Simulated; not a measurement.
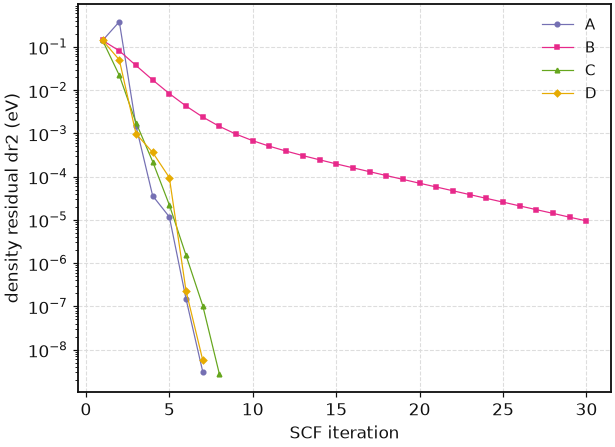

Several SCF runs on one cell, each with SCF settings of its own.
- system: ScAs (Fm-3m, 2 atoms in the cell)
- method: DFT, r2SCAN, PAW, plane waves, scalar-relativistic; cutoff 500 eV, 7×7×7 k-mesh, Gaussian smearing of 0.05 eV
All start from atomic densities corrected by a trained network.
Iteration limit: 30.

A: Anderson, beta 0.8, history 8, no preconditioner
B: linear mixing, beta 0.1, no preconditioner
C: MSR1 mixing, preconditioner kerker
D: 2 bands beyond the filled ones

Q: Which runs converged, and in how many iterations?

A: Run A converged in 7 iterations. Run D converged in 7 iterations. Run C converged in 8 iterations. Run B stopped unconverged after 30 (slow but unfinished convergence).

The converged runs agree in energy within 1 meV per atom.

Run times: 4 timed runs behind this (inputs of 2 atoms; 1 unconverged or failed) lasted 1.6 to 3.3 s of wall time each, on 2 threads of Arm Neoverse V1. The hosts were shared with other jobs. The program was a development build.
